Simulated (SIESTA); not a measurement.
# Sn (Im-3m) in SIESTA: a series of runs, part 2 of 2

SIESTA 5.4.2. Earlier steps stand in the parts before.

## Step 4: Single point, LDA, 26.66 Å³/atom

Contents of Sn.fdf:

```
SystemName                      Sn
SystemLabel                     Sn
NumberOfSpecies                 1
NumberOfAtoms                   1
%block ChemicalSpeciesLabel
  1  50 Sn
%endblock ChemicalSpeciesLabel

LatticeConstant                 1.0 Ang
%block LatticeVectors
    -1.8819356520     1.8819356520     1.8819356520
     1.8819356520    -1.8819356520     1.8819356520
     1.8819356520     1.8819356520    -1.8819356520
%endblock LatticeVectors
AtomicCoordinatesFormat         Fractional
%block AtomicCoordinatesAndAtomicSpecies
     0.0000000000     0.0000000000     0.0000000000  1  Sn
%endblock AtomicCoordinatesAndAtomicSpecies

%block kgrid.MonkhorstPack
   10   0   0  0.0
    0  10   0  0.0
    0   0  10  0.0
%endblock kgrid.MonkhorstPack
XC.Functional                   LDA
XC.Authors                      PW92
PAO.BasisSize                   DZP
PAO.EnergyShift                 0.003 Ry
Mesh.Cutoff                     500 Ry
OccupationFunction              FD
ElectronicTemperature           0.05 eV
MaxSCFIterations                120
SCF.MustConverge                false
SCF.Mixer.Method                Pulay
SCF.Mixer.Weight                0.25
SCF.Mixer.History               8
SCF.DM.Tolerance                5.0e-05
SCF.H.Tolerance                 1.0e-03 eV
WriteForces                     true
Charge.Mulliken                 end
%block PAO.Basis
  Sn 4
  n=5 0 2
    6.393 0.000
  n=5 1 2
    8.565 0.000
  n=4 2 2
    3.767 0.000
  n=5 2 1
    8.565
%endblock PAO.Basis
```

On the command line:

```bash
siesta Sn.fdf > Sn.out 2>&1
```

Wall time 17 s (1 thread of Arm Neoverse V2, shared host); peak memory 0.18 GiB.

The run converged. Its results:

```yaml
Free_energy: -2137.8935 eV
Pressure: -1.6 GPa
Band_gap_on_the_k_mesh: none (metal or under the smearing width)
```

Caveat: the basis of atomic orbitals isn't converged, which shifts pressures, moduli and gaps.

## Step 5: Single point, LDA, 27.20 Å³/atom

Sn.fdf: that of step 4 with these lines changed.

```diff
@@ -10,5 +10,5 @@
 %block LatticeVectors
-    -1.8819356520     1.8819356520     1.8819356520
-     1.8819356520    -1.8819356520     1.8819356520
-     1.8819356520     1.8819356520    -1.8819356520
+    -1.8946518192     1.8946518192     1.8946518192
+     1.8946518192    -1.8946518192     1.8946518192
+     1.8946518192     1.8946518192    -1.8946518192
 %endblock LatticeVectors
```

On the command line:

```bash
siesta Sn.fdf > Sn.out 2>&1
```

It took 20 s on 1 thread of Arm Neoverse V2, shared host; peak memory 0.2 GiB.

Results (log left out):

```yaml
Free_energy: -2137.8865 eV
Pressure: -2.5 GPa
Band_gap_on_the_k_mesh: none (metal or under the smearing width)
```

Caveat: the basis of atomic orbitals isn't converged, which shifts pressures, moduli and gaps.

## Step 6: Single point, LDA, 27.75 Å³/atom

Sn.fdf: that of step 5 with these lines changed.

```diff
@@ -10,5 +10,5 @@
 %block LatticeVectors
-    -1.8946518192     1.8946518192     1.8946518192
-     1.8946518192    -1.8946518192     1.8946518192
-     1.8946518192     1.8946518192    -1.8946518192
+    -1.9071995479     1.9071995479     1.9071995479
+     1.9071995479    -1.9071995479     1.9071995479
+     1.9071995479     1.9071995479    -1.9071995479
 %endblock LatticeVectors
```

Potentials or basis: PseudoDojo 0.4 standard (LDA files), DZP (energy shift 0.003 Ry; two zetas on semicore shells).

On the command line:

```bash
siesta < Sn.fdf > Sn.out 2>&1
```

It took 20 s on 1 thread of Arm Neoverse V2, shared host; peak memory 0.19 GiB.

The run converged. Its results:

```
Free energy            : -2137.8767 eV
Pressure               : -3.3 GPa
Band gap on the k mesh : none (metal or under the smearing width)
```

Caveat: the basis of atomic orbitals isn't converged, which shifts pressures, moduli and gaps.

## Step 7: Single point, LDA, 28.29 Å³/atom

Sn.fdf: that of step 6 with these lines changed.

```diff
@@ -10,5 +10,5 @@
 %block LatticeVectors
-    -1.9071995479     1.9071995479     1.9071995479
-     1.9071995479    -1.9071995479     1.9071995479
-     1.9071995479     1.9071995479    -1.9071995479
+    -1.9195843076     1.9195843076     1.9195843076
+     1.9195843076    -1.9195843076     1.9195843076
+     1.9195843076     1.9195843076    -1.9195843076
 %endblock LatticeVectors
```

On the command line:

```bash
siesta Sn.fdf > Sn.out 2>&1
```

It took 19 s on 1 thread of Arm Neoverse V2, shared host; peak memory 0.19 GiB.

The run converged. Its results:

```
Free energy            : -2137.8643 eV
Pressure               : -4.0 GPa
Band gap on the k mesh : none (metal or under the smearing width)
```

Caveat: the basis of atomic orbitals isn't converged, which shifts pressures, moduli and gaps.

## Step 8: Single point, LDA, 28.84 Å³/atom

Sn.fdf: that of step 7 with these lines changed.

```diff
@@ -10,5 +10,5 @@
 %block LatticeVectors
-    -1.9195843076     1.9195843076     1.9195843076
-     1.9195843076    -1.9195843076     1.9195843076
-     1.9195843076     1.9195843076    -1.9195843076
+    -1.9318112889     1.9318112889     1.9318112889
+     1.9318112889    -1.9318112889     1.9318112889
+     1.9318112889     1.9318112889    -1.9318112889
 %endblock LatticeVectors
```

On the command line:

```bash
siesta Sn.fdf > Sn.out 2>&1
```

Wall time 19 s (1 thread of Arm Neoverse V2, shared host); peak memory 0.19 GiB.

The run converged. Its results:

```yaml
Free_energy: -2137.8497 eV
Pressure: -4.6 GPa
Band_gap_on_the_k_mesh: none (metal or under the smearing width)
```

Caveat: the basis of atomic orbitals isn't converged, which shifts pressures, moduli and gaps.

## Step 9: Equation of state, LDA

Potentials or basis: PseudoDojo 0.4 standard (LDA files), DZP (energy shift 0.003 Ry; two zetas on semicore shells).

This step only gathers the single runs of the series.

Results:

- Equilibrium volume: 25.81 Å³/atom
- Bulk modulus: 53 GPa
- Pressure derivative of the bulk modulus: 4.6

Energy against volume, from the lowest point:
| volume (Å³/atom) | energy (meV/atom) |
| --- | --- |
| 25.573 | 0.00 |
| 26.117 | 0.24 |
| 26.661 | 4.06 |
| 27.205 | 11.08 |
| 27.749 | 20.88 |
| 28.293 | 33.23 |
| 28.837 | 47.79 |

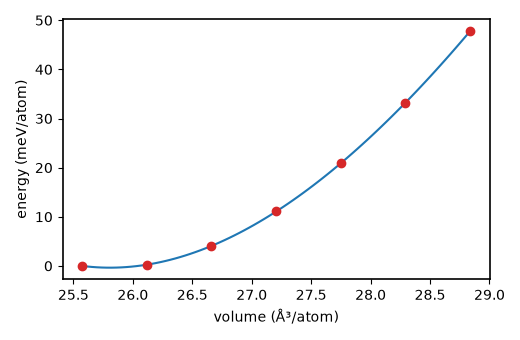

E(V) and its fit.

Caveat: the basis of atomic orbitals isn't converged, which shifts pressures, moduli and gaps.
